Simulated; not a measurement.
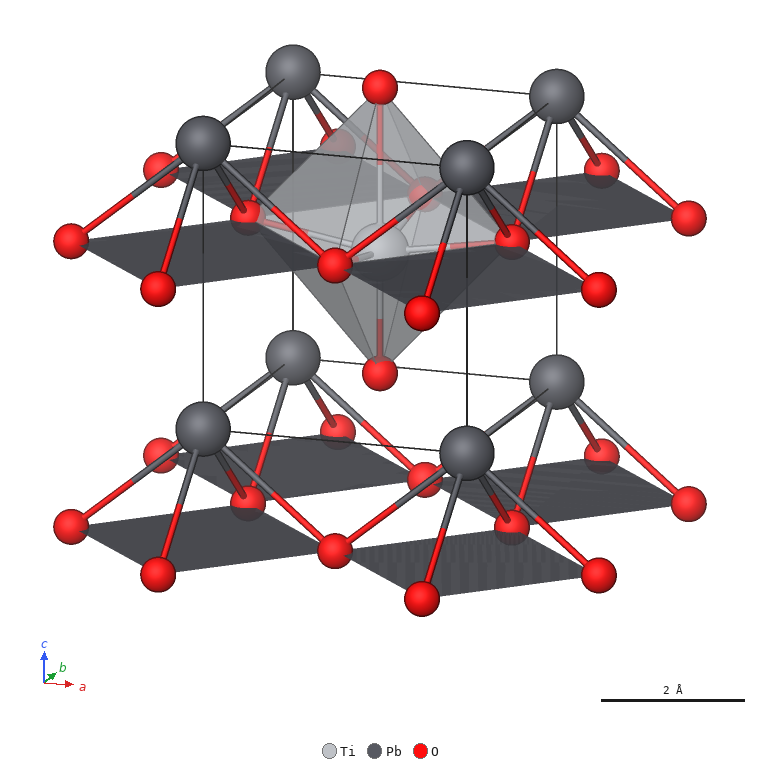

Figure 1. The structure as given in the input (polyhedral view of the cell of the calculation, seen slightly off an axis; polyhedra are completed across the faces of the cell). An atom can appear more than once, as a periodic image.

**Geometry relaxation, with input and output: TiPbO$_{3}$ (part 1 of 2)**

System: TiPbO$_{3}$ (P4mm, 5 atoms in the cell).
Method: DFT PBE, scalar-relativistic, plane waves, PAW, no spin polarisation.

The structure derives from an entry of the Crystallography Open Database.

### The program's output
```
Engine: dft, aarch64-unknown-linux-gnu
Pseudopotentials: kind: paw
Pseudopotential: Ti, paw, valence charge 12, recommended cutoff 420 eV (normal), Ti.paw
Pseudopotential: Pb, paw, valence charge 14, recommended cutoff 420 eV (normal), Pb.paw
Pseudopotential: O, paw, valence charge 6, recommended cutoff 420 eV (normal), O.paw
Functional definition: PBE
  parameter kappa = 0.804
  parameter beta = 0.06672455060314922
  exchange = pbe_x(kappa = kappa, mu = beta*pi^2/3)
  correlation = pbe_c(beta = beta)
Crystal: 5 atoms, lattice volume = 63.094 Å³
Basis set: ecut = 420 eV, 1261 PW (Γ), exchange–correlation on 54×54×60 points (8 copies of the dense FFT grid, shifted against one another)
Bands: 27, of which v1, the nominal top of the filled ones, is band 22 counted from 1 (21 counted from 0)
Symmetry: 8 space group operations
Space group: P4mm (ITA 99), of the structure as read, at distance tolerance 4.0e-5 Å
k-points: 75 of 512 (time reversal used)
Non-local potential: Ti, projectors of the file, l = 0: 3, l = 1: 2, l = 2: 3, l = 3: 1
Non-local potential: Pb, projectors of the file, l = 0: 2, l = 1: 2, l = 2: 2, l = 3: 2
Non-local potential: O, projectors of the file, l = 0: 2, l = 1: 2, l = 2: 1
PAW form: soft (Blöchl's): semilocal exchange-correlation on the pseudo side does not see the compensation charge
PAW one-centre angular grid: Ti, 590 points (default); XC on 64 Gauss nodes
PAW one-centre angular grid: Pb, 590 points (default); XC on 64 Gauss nodes
PAW one-centre angular grid: O, 110 points (default); XC on 64 Gauss nodes
Initial density: superposition of atomic densities (neutral atoms: chi_scale 0, normalization atom), corrected by the library's trained network
Initial wavefunctions: pseudopotential atomic-orbital guess
Functional: x = pbe(κ = 0.804, μ = 0.2195149727645171), c = pbe(β = 0.06672455060314922)
SCF iter   1: F=—  HF=-16112.447809 eV  |F-HF|=—  |Δ(HF+E_count)|=         —  Δρ=1.71e-3  dr2=1.08e-3  ethr=1.77e-3  ⟨swp⟩=6.7  Hψ=9758  notcnv=0
preconditioner: auto → Resta (q_TF=auto, 2.569 Å⁻¹)  ε∞=5.9  [insulator: Δε(μ)=1.769 eV  Ē_g=12.729 eV  σ=0.020 eV  W_gap=1.00  n_scr=18 (ndim 8)  ℏωp=28.0 eV  f_vac=0.000  D(μ)=0.00/eV (n_scr^D=0)  ε∞_Penn≈5.9]
SCF iter   2: F=—  HF=-16112.448118 eV  |F-HF|=—  |Δ(HF+E_count)|=   3.09e-4  Δρ=7.61e-4  dr2=1.52e-4  ethr=2.46e-6  ⟨swp⟩=2.1  Hψ=3548  notcnv=0  defer=54
SCF iter   3: F=—  HF=-16112.448346 eV  |F-HF|=—  |Δ(HF+E_count)|=   2.29e-4  Δρ=2.33e-4  dr2=2.31e-5  ethr=3.45e-7  ⟨swp⟩=2.1  Hψ=2696  notcnv=0  defer=54
SCF iter   4: F=—  HF=-16112.448337 eV  |F-HF|=—  |Δ(HF+E_count)|=   9.52e-6  Δρ=3.99e-5  dr2=9.58e-7  ethr=5.24e-8  ⟨swp⟩=3.0  Hψ=3755  notcnv=0  defer=54
iter 5 did not close the SCF: its close was put off for the readings that it lacked (scf_convergence_deferred on its scf_iter line)
SCF iter   5: F=-16112.448337 eV  HF=-16112.448337 eV  |F-HF|=7.40e-9  |Δ(HF+E_count)|=   2.59e-7  Δρ=9.68e-6  dr2=6.49e-8  ethr=2.18e-9  ⟨swp⟩=2.1  Hψ=2859  notcnv=0  defer=54
SCF iter   6: F=-16112.448337 eV  HF=-16112.448337 eV  |F-HF|=6.86e-10  |Δ(HF+E_count)|=   1.44e-8  Δρ=3.59e-6  dr2=8.19e-9  ethr=1.47e-10  ⟨swp⟩=9.7  Hψ=14002  notcnv=0
SCF 1 converged in 6 iterations: F = -16112.448337 eV  dr2 = 8.19e-9
  greatest PAW one-centre occupation: 0.999 electrons in one spin orbital (limit 2), on the Ti atom at site 0 (counted from 0), in its partial waves of l = 0
relax step   1: F+E_penalty+E_count = -16112.44833707 eV  Δ(F+E_penalty+E_count) = +0.000e0 eV  max|allowed force component| = 2.826e-1 eV/Å  Δτ_max = 0.0000 Å  P = +5.253 GPa  Ω = 63.094 Å³  (6 SCF iters, dr2 threshold 1.00e-7 eV, accepted)
Crystal: 5 atoms, lattice volume = 65.562 Å³
Basis set: ecut = 420 eV, 1279 PW (Γ), exchange–correlation on 54×54×60 points (8 copies of the dense FFT grid, shifted against one another)
Initial density: handed on by an earlier stage of this run
Initial wavefunctions: those handed on with the density
iter 1 solved again at ethr=3.87e-5 eV; its pass at ethr=3.10e-3 eV (dr2=1.70e-2 eV) is discarded
SCF iter   1: F=—  HF=-16112.479311 eV  |F-HF|=—  |Δ(HF+E_count)|=         —  Δρ=5.78e-3  dr2=1.70e-2  ethr=3.87e-5  ⟨swp⟩=2.0  Hψ=12846  notcnv=0
preconditioner: auto → Resta (q_TF=auto, 2.553 Å⁻¹)  ε∞=5.8  [insulator: Δε(μ)=1.807 eV  Ē_g=12.567 eV  σ=0.020 eV  W_gap=1.00  n_scr=18 (ndim 8)  ℏωp=27.5 eV  f_vac=0.001  D(μ)=0.00/eV (n_scr^D=0)  ε∞_Penn≈5.8]
SCF iter   2: F=—  HF=-16112.475902 eV  |F-HF|=—  |Δ(HF+E_count)|=   3.41e-3  Δρ=2.03e-3  dr2=2.21e-3  ethr=3.87e-5  ⟨swp⟩=2.1  Hψ=3038  notcnv=0
SCF iter   3: F=—  HF=-16112.475669 eV  |F-HF|=—  |Δ(HF+E_count)|=   2.33e-4  Δρ=6.14e-4  dr2=2.32e-4  ethr=5.03e-6  ⟨swp⟩=2.0  Hψ=3057  notcnv=0
SCF iter   4: F=—  HF=-16112.475648 eV  |F-HF|=—  |Δ(HF+E_count)|=   2.06e-5  Δρ=9.39e-5  dr2=8.19e-6  ethr=5.28e-7  ⟨swp⟩=2.3  Hψ=3112  notcnv=0
iter 5 did not close the SCF: its close was put off for the readings that it lacked (scf_convergence_deferred on its scf_iter line)
SCF iter   5: F=-16112.475653 eV  HF=-16112.475653 eV  |F-HF|=1.11e-7  |Δ(HF+E_count)|=   4.66e-6  Δρ=2.46e-5  dr2=4.68e-7  ethr=1.86e-8  ⟨swp⟩=2.1  Hψ=3070  notcnv=0
SCF iter   6: F=-16112.475653 eV  HF=-16112.475653 eV  |F-HF|=7.22e-10  |Δ(HF+E_count)|=   2.71e-7  Δρ=7.46e-6  dr2=3.00e-8  ethr=1.06e-9  ⟨swp⟩=8.3  Hψ=14754  notcnv=0
SCF 2 converged in 6 iterations: F = -16112.475653 eV  dr2 = 3.00e-8
relax step   2: F+E_penalty+E_count = -16112.47565341 eV  Δ(F+E_penalty+E_count) = -2.732e-2 eV  max|allowed force component| = 3.030e-1 eV/Å  Δτ_max = 0.0272 Å  P = -0.272 GPa  Ω = 65.562 Å³  energy of the carried Pulay correction = -8.499e-3 eV  (6 SCF iters, dr2 threshold 5.00e-7 eV, accepted)
[... from here on the SCF iterations and repeated set-up lines of each step are left out, up to the last step ...]
SCF 3 converged in 6 iterations: F = -16112.481322 eV  dr2 = 1.46e-9
relax step   3: F+E_penalty+E_count = -16112.48132190 eV  Δ(F+E_penalty+E_count) = -5.668e-3 eV  max|allowed force component| = 2.404e-1 eV/Å  Δτ_max = 0.0110 Å  P = -0.411 GPa  Ω = 65.650 Å³  energy of the carried Pulay correction = -8.795e-3 eV  (6 SCF iters, dr2 threshold 5.00e-7 eV, accepted)
SCF 4 converged in 6 iterations: F = -16112.490237 eV  dr2 = 1.84e-8
relax step   4: F+E_penalty+E_count = -16112.49023742 eV  Δ(F+E_penalty+E_count) = -8.916e-3 eV  max|allowed force component| = 3.943e-1 eV/Å  Δτ_max = 0.0316 Å  P = -0.395 GPa  Ω = 66.157 Å³  energy of the carried Pulay correction = -1.050e-2 eV  (6 SCF iters, dr2 threshold 5.00e-7 eV, accepted)
SCF 5 converged in 6 iterations: F = -16112.496376 eV  dr2 = 6.48e-9
relax step   5: F+E_penalty+E_count = -16112.49637623 eV  Δ(F+E_penalty+E_count) = -6.139e-3 eV  max|allowed force component| = 2.498e-1 eV/Å  Δτ_max = 0.0195 Å  P = -0.236 GPa  Ω = 66.599 Å³  energy of the carried Pulay correction = -1.197e-2 eV  (6 SCF iters, dr2 threshold 5.00e-7 eV, accepted)
SCF 6 converged in 6 iterations: F = -16112.496869 eV  dr2 = 3.61e-8
relax step   6: F+E_penalty+E_count = -16112.49686937 eV  Δ(F+E_penalty+E_count) = -4.931e-4 eV  max|allowed force component| = 1.027e-1 eV/Å  Δτ_max = 0.0482 Å  P = +0.395 GPa  Ω = 67.638 Å³  energy of the carried Pulay correction = -1.540e-2 eV  (6 SCF iters, dr2 threshold 5.00e-7 eV, accepted)
SCF 7 converged in 6 iterations: F = -16112.498221 eV  dr2 = 4.86e-9
relax step   7: F+E_penalty+E_count = -16112.49822059 eV  Δ(F+E_penalty+E_count) = -1.351e-3 eV  max|allowed force component| = 6.668e-2 eV/Å  Δτ_max = 0.0148 Å  P = -0.335 GPa  Ω = 67.538 Å³  energy of the carried Pulay correction = -1.507e-2 eV  (6 SCF iters, dr2 threshold 5.00e-7 eV, accepted)
SCF 8 converged in 6 iterations: F = -16112.499171 eV  dr2 = 9.96e-10
relax step   8: F+E_penalty+E_count = -16112.49917118 eV  Δ(F+E_penalty+E_count) = -9.506e-4 eV  max|allowed force component| = 1.250e-2 eV/Å  Δτ_max = 0.0029 Å  P = +0.182 GPa  Ω = 67.281 Å³  energy of the carried Pulay correction = -1.423e-2 eV  (6 SCF iters, dr2 threshold 5.00e-7 eV, accepted)
SCF 9 converged in 6 iterations: F = -16112.498790 eV  dr2 = 3.81e-10
relax step   9: F+E_penalty+E_count = -16112.49879032 eV  Δ(F+E_penalty+E_count) = +3.809e-4 eV  max|allowed force component| = 5.951e-4 eV/Å  Δτ_max = 0.0032 Å  P = +0.006 GPa  Ω = 67.421 Å³  energy of the carried Pulay correction = -1.469e-2 eV  (6 SCF iters, dr2 threshold 1.02e-7 eV, accepted)
SCF 10 converged in 7 iterations: F = -16112.532988 eV  dr2 = 2.35e-11
relax step  10: F+E_penalty+E_count = -16112.53298808 eV  Δ(F+E_penalty+E_count) = -3.420e-2 eV  max|allowed force component| = 1.000e-2 eV/Å  Δτ_max = 0.0000 Å  P = +0.774 GPa  Ω = 67.421 Å³  stress off target by 1.64e0 GPa  SCF on the basis re-selected at this cell (its energy is not comparable with the rows above)  (7 SCF iters)
SCF 11 converged in 6 iterations: F = -16112.541078 eV  dr2 = 4.50e-8
relax step  11: F+E_penalty+E_count = -16112.54107835 eV  Δ(F+E_penalty+E_count) = -8.090e-3 eV  max|allowed force component| = 2.164e-1 eV/Å  Δτ_max = 0.0374 Å  P = +0.465 GPa  Ω = 68.832 Å³  energy of the carried Pulay correction = -5.039e-3 eV  (6 SCF iters, dr2 threshold 5.00e-7 eV, accepted)
SCF 12 converged in 7 iterations: F = -16112.539358 eV  dr2 = 1.11e-7
relax step  12: F+E_penalty+E_count = -16112.53935824 eV  Δ(F+E_penalty+E_count) = +1.720e-3 eV  max|allowed force component| = 1.076e-1 eV/Å  Δτ_max = 0.0341 Å  P = +0.307 GPa  Ω = 69.806 Å³  energy of the carried Pulay correction = -9.045e-3 eV  (7 SCF iters, dr2 threshold 5.00e-7 eV, accepted)
SCF 13 converged in 6 iterations: F = -16112.540330 eV  dr2 = 1.39e-8
relax step  13: F+E_penalty+E_count = -16112.54033022 eV  Δ(F+E_penalty+E_count) = -9.720e-4 eV  max|allowed force component| = 5.795e-2 eV/Å  Δτ_max = 0.0173 Å  P = -0.327 GPa  Ω = 69.734 Å³  energy of the carried Pulay correction = -8.735e-3 eV  (6 SCF iters, dr2 threshold 5.00e-7 eV, accepted)
SCF 14 converged in 6 iterations: F = -16112.541058 eV  dr2 = 1.03e-9
relax step  14: F+E_penalty+E_count = -16112.54105791 eV  Δ(F+E_penalty+E_count) = -7.277e-4 eV  max|allowed force component| = 6.670e-3 eV/Å  Δτ_max = 0.0028 Å  P = -0.020 GPa  Ω = 69.646 Å³  energy of the carried Pulay correction = -8.358e-3 eV  (6 SCF iters, dr2 threshold 3.90e-7 eV, accepted)
SCF 15 converged in 6 iterations: F = -16112.541194 eV  dr2 = 3.35e-11
relax step  15: F+E_penalty+E_count = -16112.54119354 eV  Δ(F+E_penalty+E_count) = -1.356e-4 eV  max|allowed force component| = 3.972e-3 eV/Å  Δτ_max = 0.0006 Å  P = -0.005 GPa  Ω = 69.616 Å³  energy of the carried Pulay correction = -8.227e-3 eV  (6 SCF iters, accepted)
SCF 16 converged in 6 iterations: F = -16112.554276 eV  dr2 = 4.72e-11
relax step  16: F+E_penalty+E_count = -16112.55427595 eV  Δ(F+E_penalty+E_count) = -1.308e-2 eV  max|allowed force component| = 1.146e-3 eV/Å  Δτ_max = 0.0000 Å  P = +0.127 GPa  Ω = 69.616 Å³  stress off target by 5.24e-1 GPa  SCF on the basis re-selected at this cell (its energy is not comparable with the rows above)  (6 SCF iters)
SCF 17 converged in 6 iterations: F = -16112.554562 eV  dr2 = 3.30e-7
relax step  17: F+E_penalty+E_count = -16112.55456230 eV  Δ(F+E_penalty+E_count) = -2.863e-4 eV  max|allowed force component| = 3.757e-2 eV/Å  Δτ_max = 0.0146 Å  P = +0.234 GPa  Ω = 70.081 Å³  energy of the carried Pulay correction = -1.501e-3 eV  (6 SCF iters, dr2 threshold 5.00e-7 eV, accepted)
SCF 18 converged in 5 iterations: F = -16112.553627 eV  dr2 = 2.62e-7
relax step  18: F+E_penalty+E_count = -16112.55362713 eV  Δ(F+E_penalty+E_count) = +9.352e-4 eV  max|allowed force component| = 8.023e-3 eV/Å  Δτ_max = 0.0055 Å  P = -0.104 GPa  Ω = 70.397 Å³  energy of the carried Pulay correction = -2.586e-3 eV  (5 SCF iters, dr2 threshold 3.23e-7 eV, accepted)
SCF 19 converged in 5 iterations: F = -16112.554001 eV  dr2 = 2.22e-8
relax step  19: F+E_penalty+E_count = -16112.55400069 eV  Δ(F+E_penalty+E_count) = -3.736e-4 eV  max|allowed force component| = 2.672e-3 eV/Å  Δτ_max = 0.0017 Å  P = -0.001 GPa  Ω = 70.301 Å³  energy of the carried Pulay correction = -2.250e-3 eV  (5 SCF iters, dr2 threshold 3.59e-8 eV, accepted)
SCF 20 converged in 7 iterations: F = -16112.556718 eV  dr2 = 1.45e-11
relax step  20: F+E_penalty+E_count = -16112.55671775 eV  Δ(F+E_penalty+E_count) = -2.717e-3 eV  max|allowed force component| = 3.573e-3 eV/Å  Δτ_max = 0.0000 Å  P = +0.018 GPa  Ω = 70.301 Å³  stress off target by 1.22e-1 GPa  SCF on the basis re-selected at this cell (its energy is not comparable with the rows above)  (7 SCF iters)
SCF 21 converged in 5 iterations: F = -16112.556544 eV  dr2 = 1.07e-8
relax step  21: F+E_penalty+E_count = -16112.55654443 eV  Δ(F+E_penalty+E_count) = +1.733e-4 eV  max|allowed force component| = 3.102e-3 eV/Å  Δτ_max = 0.0023 Å  P = +0.006 GPa  Ω = 70.384 Å³  energy of the carried Pulay correction = -2.545e-4 eV  (5 SCF iters, dr2 threshold 3.74e-8 eV, accepted)
SCF 22 converged in 8 iterations: F = -16112.556370 eV  dr2 = 3.21e-11
relax step  22: F+E_penalty+E_count = -16112.55636978 eV  Δ(F+E_penalty+E_count) = +1.747e-4 eV  max|allowed force component| = 1.500e-3 eV/Å  Δτ_max = 0.0018 Å  P = -0.003 GPa  Ω = 70.445 Å³  energy of the carried Pulay correction = -4.463e-4 eV  (8 SCF iters, accepted)
iter 1 solved again at ethr=4.04e-8 eV; its pass at ethr=3.10e-3 eV (dr2=1.78e-5 eV) is discarded
SCF iter   1: F=—  HF=-16112.556826 eV  |F-HF|=—  |Δ(HF+E_count)|=         —  Δρ=5.85e-5  dr2=1.24e-7  ethr=4.04e-8  ⟨swp⟩=3.5  Hψ=14748  notcnv=0
preconditioner: auto → Resta (q_TF=auto, 2.522 Å⁻¹)  ε∞=5.4  [insulator: Δε(μ)=1.968 eV  Ē_g=12.621 eV  σ=0.020 eV  W_gap=1.00  n_scr=18 (ndim 8)  ℏωp=26.5 eV  f_vac=0.012  D(μ)=0.00/eV (n_scr^D=0)  ε∞_Penn≈5.4]
SCF iter   2: F=—  HF=-16112.556841 eV  |F-HF|=—  |Δ(HF+E_count)|=   1.46e-5  Δρ=3.05e-5  dr2=7.83e-8  ethr=2.81e-10  ⟨swp⟩=2.5  Hψ=3743  notcnv=0
SCF iter   3: F=—  HF=-16112.556846 eV  |F-HF|=—  |Δ(HF+E_count)|=   5.39e-6  Δρ=1.61e-5  dr2=2.24e-8  ethr=1.78e-10  ⟨swp⟩=2.1  Hψ=2724  notcnv=0
SCF iter   4: F=—  HF=-16112.556848 eV  |F-HF|=—  |Δ(HF+E_count)|=   1.86e-6  Δρ=1.57e-6  dr2=3.69e-10  ethr=5.10e-11  ⟨swp⟩=2.0  Hψ=3146  notcnv=0
SCF iter   5: F=—  HF=-16112.556848 eV  |F-HF|=—  |Δ(HF+E_count)|=   1.34e-8  Δρ=3.99e-7  dr2=6.07e-11  ethr=1.00e-12  ⟨swp⟩=2.1  Hψ=3308  notcnv=0
SCF iter   6: F=-16112.556848 eV  HF=-16112.556848 eV  |F-HF|=3.64e-11  |Δ(HF+E_count)|=  5.64e-11  Δρ=1.70e-7  dr2=7.56e-12  ethr=1.00e-12  ⟨swp⟩=6.5  Hψ=9366  notcnv=0
SCF 23 converged in 6 iterations: F = -16112.556848 eV  dr2 = 7.56e-12
relax step  23: F+E_penalty+E_count = -16112.55684832 eV  Δ(F+E_penalty+E_count) = -4.785e-4 eV  max|allowed force component| = 1.281e-3 eV/Å  Δτ_max = 0.0000 Å  P = -0.000 GPa  Ω = 70.445 Å³  stress off target by 1.60e-2 GPa  SCF on the basis re-selected at this cell (its energy is not comparable with the rows above)  (6 SCF iters)
```

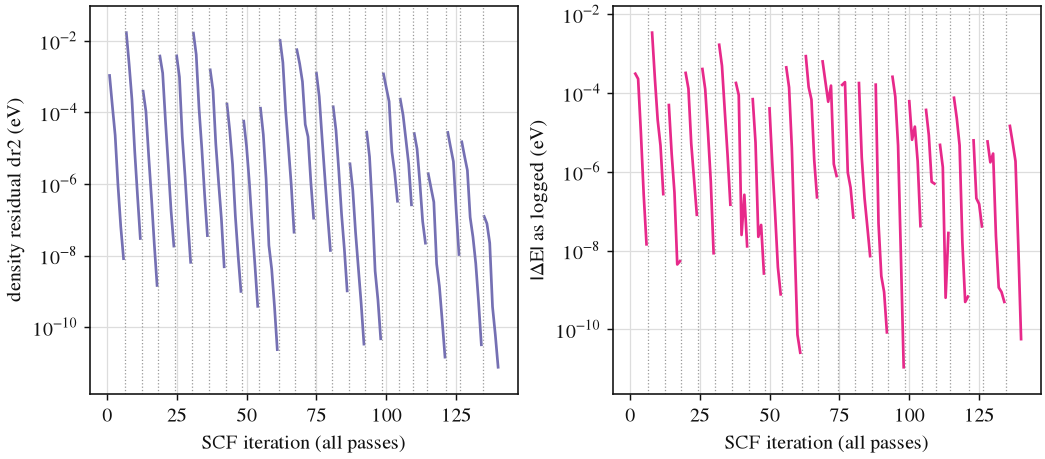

Figure 2. Convergence of the self-consistent field: density residual dr2 and size of the energy change against the SCF iteration. The dotted lines part the SCF passes of the relaxation: geometry steps, rejected trials and re-solves on a re-selected basis. The 23 passes take 5 to 8 iterations each, 140 in all.

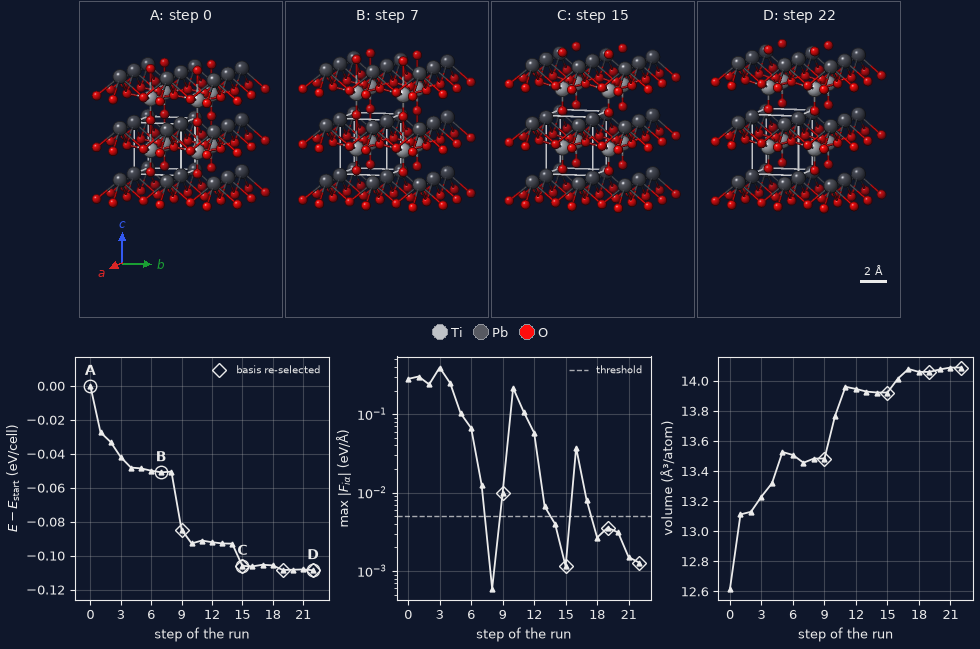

Figure 3. Frames of the relaxation (ball-and-stick view of the cell of the calculation, repeated 2 × 2 × 2, with bonded neighbours outside it, seen slightly off an axis) above the curves, on which the letters mark them (the first geometry is step 0 here and step 1 in the log).

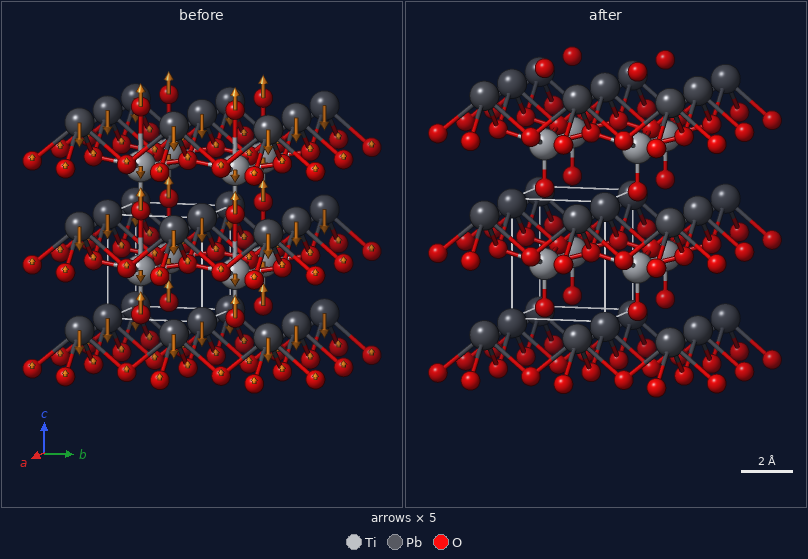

Figure 4. Before (left) and after (right) the relaxation, at one scale (ball-and-stick view of the cell of the calculation, repeated 2 × 2 × 2, with bonded neighbours outside it, seen slightly off an axis). The orange arrows give the displacements (without the part carried along by the change of the cell), magnified 5 times. After 18 geometry steps the energy has fallen by 0.108 eV per cell of the calculation. The largest force component goes from 0.28 to 0.0013 eV/Å. Pressure: 5.25 GPa at the start and 0.00 GPa at the end. 3 further SCFs at an unchanged geometry re-selected the plane-wave basis for the new cell. The atom that moves furthest relative to the cell is Pb2 (0.20 Å). Largest moves by element: Pb 0.20 Å, O 0.19 Å, Ti 0.10 Å. The drawn cell changes as follows: a = b 3.899 → 3.839 Å (−1.5 %), c 4.150 → 4.779 Å (+15.2 %); the volume changes by +11.7 %. Among the contacts that change: Ti1–O3 2.385 → 3.039 Å, Pb2–O4 2.521 → 2.484 Å, Ti1–O4 1.975 → 1.992 Å. Among the angles that change: O4–Ti1–O4 161.4° → 149.1°, Ti1–O5–Ti1 161.4° → 149.1°, O3–Ti1–O4 99.3° → 105.5°. The space group stays P4mm (No. 99). The energy change given includes the shifts at the re-selections in mid-walk, which come without any move. A last SCF at the same geometry on a re-selected plane-wave basis shifts the energy by −0.5 meV per cell of the calculation. (Atoms are counted from 1 in the order of the input.)

Timing: the PBE cell relaxation behind this (5 atoms in its input) took 2.7 min of wall time on 4 threads of Arm Neoverse N1, with a peak memory of 0.51 GiB. Launch command: `dft run input.yaml --threads 4 --pin off --max-ram 9216MiB --backend cpu --events-out ev --progress --plain --runs-dir out`. The host was shared with other jobs. The program was a development build.
